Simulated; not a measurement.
## Single-point calculation, with input and output: Pb$_{6}$H$_{2}$S$_{6}$O (part 1 of 2)

- system: Pb$_{6}$H$_{2}$S$_{6}$O (slab, 30 atoms in the cell)
- method: DFT PBE+D3(BJ), scalar-relativistic, plane waves, PAW, no spin polarisation

The structure derives from an entry of the Crystallography Open Database. It belongs to a series of runs on one base structure; here: the whole at its places in the relaxed adsorbed structure. Figures and captions count atoms from 1; the log counts them from 0 in places.

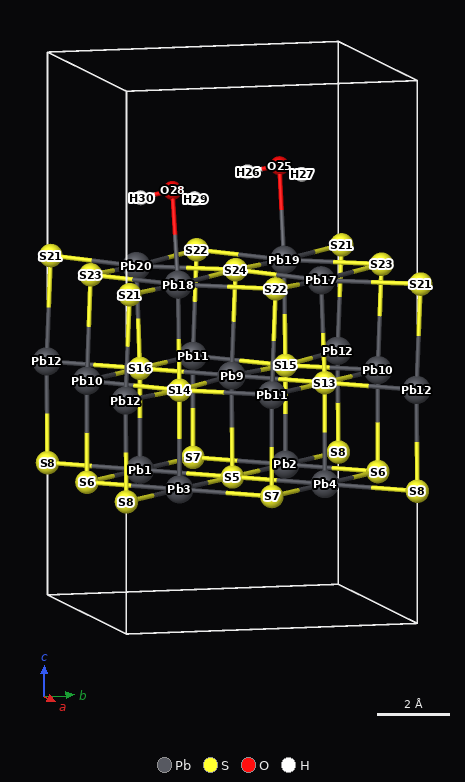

Figure 1. The structure (ball-and-stick view of the cell of the calculation, with the vacuum cut short, seen slightly off an axis; atoms are numbered from 1 in the order of the input).

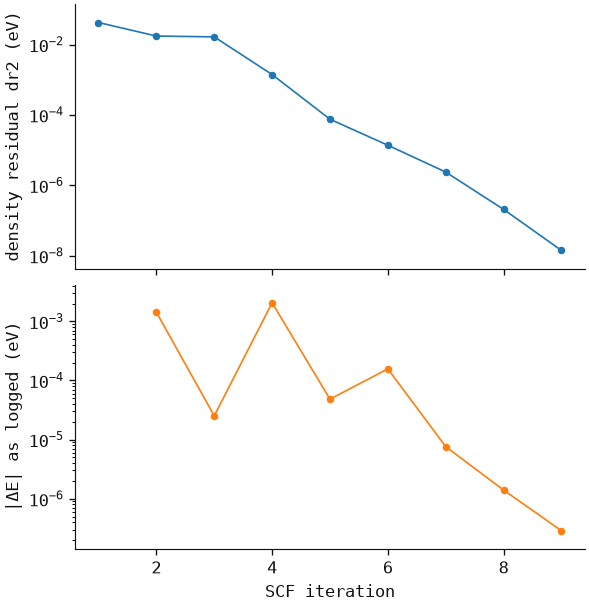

Figure 2. Convergence of the self-consistent field: density residual dr2 and size of the energy change against the SCF iteration. The residual falls at every step.

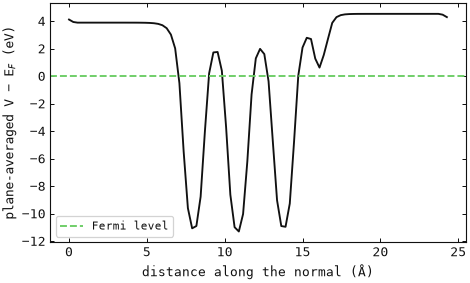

Figure 3. Plane average of the electrostatic potential energy of an electron across the cell, from the Fermi level. The vacuum level lies 4.52 eV above the Fermi level on the upper side and 3.89 eV on the lower.

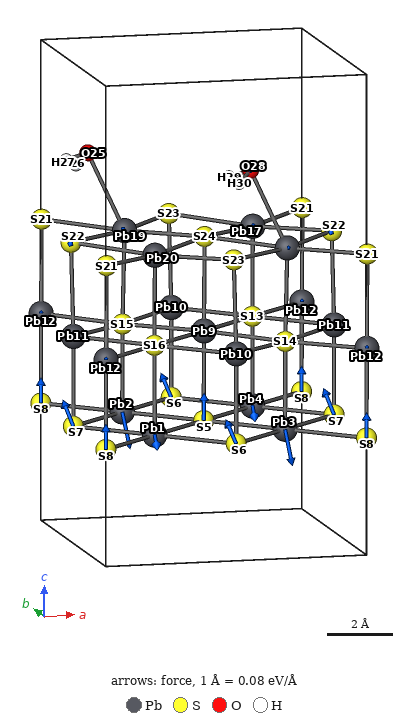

Figure 4. Forces on the atoms as blue arrows (ball-and-stick view of the cell of the calculation, with the vacuum cut short, seen slightly off an axis; atoms are numbered from 1 in the order of the input); the smallest are left out. The largest act on Pb2, Pb3 (0.10 eV/Å); S7 (0.08 eV/Å); S5, S6, S8 (0.07 eV/Å); Pb1, Pb4 (0.05 eV/Å). The geometry is not a stationary point of this energy.

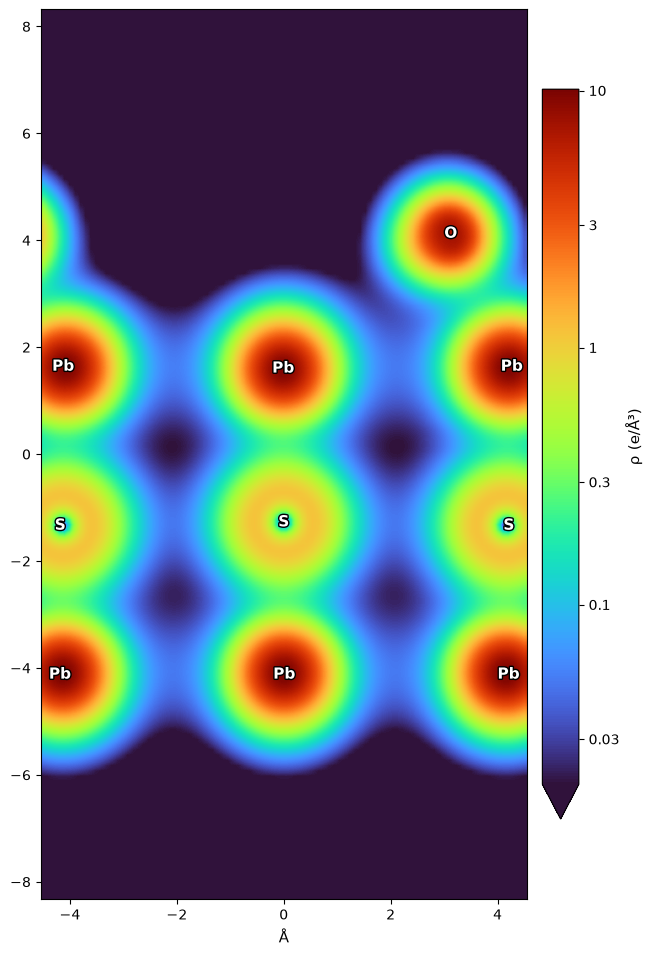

Figure 5. Valence charge density (pseudo) on the (010) plane of the calculation cell, a cut from vacuum to vacuum. Pb–O (2.74 Å): ρ at the midpoint is about 0.2 e/Å³. Pb–S (2.79 Å): ρ is about 0.31 e/Å³ halfway. Pb–S (2.85 Å): the density is about 0.27 e/Å³ at the midpoint. Pb–S (2.97 Å): the density is about 0.21 e/Å³ at the midpoint. The density dies away to nearly zero in the vacuum. In a PAW calculation such maps are meaningful between the atoms, not at the nuclei.

The input that produced these results follows, with the program's output.

## Input file
```yaml
crystal:
  lattice:
    - [8.3923151141, 0.0, 0.0]
    - [0.0, 8.3923151141, 0.0]
    - [0.0, 0.0, 24.540462927]
  atoms:
    - { symbol: Pb, position: [0.25, 0.25, 0.3259922205] }
    - { symbol: Pb, position: [0.25, 0.75, 0.3259922205] }
    - { symbol: Pb, position: [0.75, 0.25, 0.3259922205] }
    - { symbol: Pb, position: [0.75, 0.75, 0.3259922205] }
    - { symbol: S, position: [0.5, 0.5, 0.3259922205] }
    - { symbol: S, position: [0.5, 0.0, 0.3259922205] }
    - { symbol: S, position: [0.0, 0.5, 0.3259922205] }
    - { symbol: S, position: [0.0, 0.0, 0.3259922205] }
    - { symbol: Pb, position: [0.5004697318, 0.4971021722, 0.4420517323] }
    - { symbol: Pb, position: [0.500496779, -0.0001733604, 0.4422159012] }
    - { symbol: Pb, position: [0.000450374, 0.4998775608, 0.442269754] }
    - { symbol: Pb, position: [0.000413264, -0.0029284666, 0.4419852514] }
    - { symbol: S, position: [0.7489475924, 0.7502176094, 0.4420740536] }
    - { symbol: S, position: [0.7507282286, 0.2500673327, 0.4395500731] }
    - { symbol: S, position: [0.2507792404, 0.7500515831, 0.4395372805] }
    - { symbol: S, position: [0.2490075541, 0.2502338495, 0.4420626716] }
    - { symbol: Pb, position: [0.7476490435, 0.7379930021, 0.5592863614] }
    - { symbol: Pb, position: [0.756780195, 0.2437533592, 0.5607649587] }
    - { symbol: Pb, position: [0.2571071583, 0.7432785964, 0.5607181597] }
    - { symbol: Pb, position: [0.2477180518, 0.2382513676, 0.559238044] }
    - { symbol: S, position: [0.0054831783, 0.0098662164, 0.5632609962] }
    - { symbol: S, position: [-0.0055391855, 0.514475856, 0.5631987615] }
    - { symbol: S, position: [0.4942879275, 0.0142401238, 0.5630061869] }
    - { symbol: S, position: [0.5056695115, 0.5094914784, 0.5633857311] }
    - { symbol: O, position: [0.1212862128, 0.7643848413, 0.6620886121] }
    - { symbol: H, position: [0.0530938091, 0.673241142, 0.6531969928] }
    - { symbol: H, position: [0.0613857889, 0.8566647503, 0.6483178185] }
    - { symbol: O, position: [0.6202328174, 1.2611927105, 0.6622064258] }
    - { symbol: H, position: [0.5600897754, 1.3538949779, 0.6490071312] }
    - { symbol: H, position: [0.5533538422, 1.1701840493, 0.6519905516] }
basis:
  ecutwfc: 420
kpoints:
  mp_grid: { grid: [2, 2, 1] }
hamiltonian:
  xc: pbe
  dispersion: d3bj
scf:
  occupations: { method: gaussian, width: 0.05 }
output:
  forces: true
  eigenvalues: true
  write_density: true
  volumetric_format: npy
efield:
  axis: 3
  dipole_correction: true
  ramp_width: 0.04
```

Run as:
```bash
dft run input.yaml --threads 4 --pin off --max-ram 10240MiB --backend cpu --events-out ev --progress --plain --runs-dir out
```

## Log
```
Engine: dft, x86_64-unknown-linux-gnu
Pseudopotentials: kind: paw
Pseudopotential: Pb, paw, valence charge 14, recommended cutoff 420 eV (normal), Pb.paw
Pseudopotential: S, paw, valence charge 6, recommended cutoff 420 eV (normal), S.paw
Pseudopotential: O, paw, valence charge 6, recommended cutoff 420 eV (normal), O.paw
Pseudopotential: H, paw, valence charge 1, recommended cutoff 420 eV (normal), H.paw
Functional definition: PBE
  parameter kappa = 0.804
  parameter beta = 0.06672455060314922
  exchange = pbe_x(kappa = kappa, mu = beta*pi^2/3)
  correlation = pbe_c(beta = beta)
Crystal: 30 atoms, lattice volume = 1728.408 Å³
Basis set: ecut = 420 eV, 33743 PW (Γ), exchange–correlation on 120×120×360 points (8 copies of the dense FFT grid, shifted against one another)
Bands: 158, of which v1, the nominal top of the filled ones, is band 128 counted from 1 (127 counted from 0)
Symmetry: 1 space group operations
Space group: P1 (ITA 1), of the structure as read, at distance tolerance 1.2e-4 Å
k-points: 4
Non-local potential: Pb, projectors of the file, l = 0: 2, l = 1: 2, l = 2: 2, l = 3: 2
Non-local potential: S, projectors of the file, l = 0: 2, l = 1: 2, l = 2: 2
Non-local potential: O, projectors of the file, l = 0: 2, l = 1: 2, l = 2: 1
Non-local potential: H, projectors of the file, l = 0: 2, l = 1: 1
PAW form: soft (Blöchl's): semilocal exchange-correlation on the pseudo side does not see the compensation charge
PAW one-centre angular grid: Pb, 590 points (default); XC on 64 Gauss nodes
PAW one-centre angular grid: S, 110 points (default); XC on 64 Gauss nodes
PAW one-centre angular grid: O, 110 points (default); XC on 64 Gauss nodes
PAW one-centre angular grid: H, 110 points (default); XC on 64 Gauss nodes
Initial density: superposition of atomic densities (neutral atoms: chi_scale 0, normalization atom), corrected by the library's trained network
Initial wavefunctions: pseudopotential atomic-orbital guess
Functional: x = pbe(κ = 0.804, μ = 0.2195149727645171), c = pbe(β = 0.06672455060314922)
SCF iter   1: F=—  HF=-154918.393847 eV  |F-HF|=—  |Δ(HF+E_count)|=         —  Δρ=1.11e-3  dr2=4.22e-2  ethr=1.77e-3  p=-0.258 e·Å  D=-2.70e-2 V/Å  ΔV_dip=0.66 eV  dr2_dipole=1.79e-3  V_vac-E_F(+/−)=4.65/3.99 eV  ⟨swp⟩=7.5  Hψ=2935  notcnv=0  defer=15
efield: sawtooth ramp at fractional position 0.9741 (placed from the atoms, in the widest stretch of the axis that holds none; the zero of the levels goes with the place), width 0.0400; the density the first Hamiltonian is built on has a dipole p = -0.258 e·Å; the dipole correction subtracts the counter field D = -2.70e-2 V/Å, which shifts the + side's vacuum level by +0.66 eV against the − side's; the planar-averaged density in the ramp window peaks in size at 7.9e-6 e/Å³
preconditioner: auto → Resta (q_TF=auto, 1.985 Å⁻¹)  ε∞=2.0  [insulator: Δε(μ)=0.913 eV  Ē_g=14.032 eV  σ=0.050 eV  W_gap=1.00  n_scr=242 (ndim 8)  ℏωp=14.3 eV  f_vac=0.579  D(μ)=0.00/eV (n_scr^D=0)  ε∞_Penn≈2.0  vacuum switching on, ρ_ref=1.4e-2 e/Å³]
SCF iter   2: F=—  HF=-154918.392415 eV  |F-HF|=—  |Δ(HF+E_count)|=   1.43e-3  Δρ=7.15e-4  dr2=1.74e-2  ethr=1.65e-5  p=-0.215 e·Å  D=-2.25e-2 V/Å  ΔV_dip=0.55 eV  dr2_dipole=4.94e-3  V_vac-E_F(+/−)=4.52/3.96 eV  ⟨swp⟩=2.5  Hψ=1249  notcnv=0  defer=42
SCF iter   3: F=—  HF=-154918.392390 eV  |F-HF|=—  |Δ(HF+E_count)|=   2.52e-5  Δρ=3.65e-4  dr2=1.65e-2  ethr=6.78e-6  p=-0.278 e·Å  D=-2.91e-2 V/Å  ΔV_dip=0.71 eV  dr2_dipole=6.83e-3  V_vac-E_F(+/−)=4.58/3.87 eV  ⟨swp⟩=2.0  Hψ=1064  notcnv=0  defer=42
SCF iter   4: F=—  HF=-154918.390332 eV  |F-HF|=—  |Δ(HF+E_count)|=   2.06e-3  Δρ=1.85e-4  dr2=1.40e-3  ethr=6.45e-6  p=-0.239 e·Å  D=-2.50e-2 V/Å  ΔV_dip=0.61 eV  dr2_dipole=3.21e-4  V_vac-E_F(+/−)=4.53/3.92 eV  ⟨swp⟩=2.0  Hψ=634  notcnv=0  defer=42
SCF iter   5: F=—  HF=-154918.390381 eV  |F-HF|=—  |Δ(HF+E_count)|=   4.83e-5  Δρ=6.01e-5  dr2=7.52e-5  ethr=5.45e-7  p=-0.247 e·Å  D=-2.59e-2 V/Å  ΔV_dip=0.63 eV  dr2_dipole=1.19e-6  V_vac-E_F(+/−)=4.53/3.89 eV  ⟨swp⟩=2.0  Hψ=938  notcnv=0  defer=56
SCF iter   6: F=—  HF=-154918.390537 eV  |F-HF|=—  |Δ(HF+E_count)|=   1.57e-4  Δρ=2.77e-5  dr2=1.37e-5  ethr=2.94e-8  p=-0.248 e·Å  D=-2.60e-2 V/Å  ΔV_dip=0.64 eV  dr2_dipole=1.41e-7  V_vac-E_F(+/−)=4.53/3.89 eV  ⟨swp⟩=2.8  Hψ=988  notcnv=0  defer=56
SCF iter   7: F=—  HF=-154918.390545 eV  |F-HF|=—  |Δ(HF+E_count)|=   7.60e-6  Δρ=1.08e-5  dr2=2.37e-6  ethr=5.35e-9  p=-0.249 e·Å  D=-2.60e-2 V/Å  ΔV_dip=0.64 eV  dr2_dipole=1.48e-9  V_vac-E_F(+/−)=4.52/3.89 eV  ⟨swp⟩=2.0  Hψ=748  notcnv=0  defer=56
SCF iter   8: F=—  HF=-154918.390546 eV  |F-HF|=—  |Δ(HF+E_count)|=   1.40e-6  Δρ=3.02e-6  dr2=2.06e-7  ethr=9.28e-10  p=-0.249 e·Å  D=-2.60e-2 V/Å  ΔV_dip=0.64 eV  dr2_dipole=4.79e-10  V_vac-E_F(+/−)=4.52/3.89 eV  ⟨swp⟩=2.0  Hψ=1044  notcnv=0  defer=56
SCF iter   9: F=-154918.390547 eV  HF=-154918.390547 eV  |F-HF|=4.42e-8  |Δ(HF+E_count)|=   2.87e-7  Δρ=9.27e-7  dr2=1.40e-8  ethr=3.91e-11  p=-0.249 e·Å  D=-2.60e-2 V/Å  ΔV_dip=0.64 eV  dr2_dipole=4.47e-11  V_vac-E_F(+/−)=4.52/3.89 eV  ⟨swp⟩=18.0  Hψ=3505  notcnv=0
SCF 1 converged in 9 iterations: F = -154918.390547 eV  dr2 = 1.40e-8
  greatest PAW one-centre occupation: 0.982 electrons in one spin orbital (limit 2), on the Pb atom at site 9 (counted from 0), in its partial waves of l = 2
SCF converged after 9 iterations
Free energy (F): -154918.390547 eV
Harris-Foulkes:  -154918.390547 eV  (|F-HF|=4.42e-8)
Internal energy: -154918.390547 eV  (E = F + TS)
E sigma→0 (E₀):  -154918.390547 eV
Fermi energy:    0.586932 eV
Dipole field:    D = -0.026034 V/Å  (p = -0.248674 e·Å, saw-weighted, corrected)
Work function:   Φ+ = 4.5248 eV   Φ− = 3.8859 eV
Levels:          The Fermi level and band energies are counted from a zero that moves with the ramp; work functions are not
--- Per-component energies (eV) ---
  E_band       = -2736.747437
  E_kinetic    = 5124.663045
  E_local      = -151493.035766  (includes V_loc(G=0)·N_el)
  E_nonlocal   = 4645.386505
  E_hartree    = 72984.010226
  E_xc         = -4000.401652
  E_vxc        = -2872.923300  (∫ρ·V_xc dr)
  E_paw        = -132361.625349  (= ΣΔE_a)
  E_vpaw       = -4102.702035  (= ΣTr[D̂ρ^β])
  E_aug_tail   = 0.000669  (compensation charges beyond the density's cutoff)
  E_efield     = 0.003237  (sawtooth field / dipole correction)
  E_vefield    = -6.156233  (∫n·V_field dr)
  E_ewald      = 50189.280453
  E_disp       = -6.671914  (pairwise vdW)
  E_smearing   = -0.000000  (= −TS)
  E_closure    = 0.000000  (closes the sum)
  Σ components = -154918.390547   (vs F -154918.390547, Δ=0.00e0)
```

Run time: the PBE+D3(BJ) single point behind this (30 atoms in its input) took 24 s of wall time on 4 threads of Intel Xeon Platinum 8259CL (Skylake/Cascade Lake), with a peak memory of 5.2 GiB. The host was shared, so the time is rough. The program was a development build.
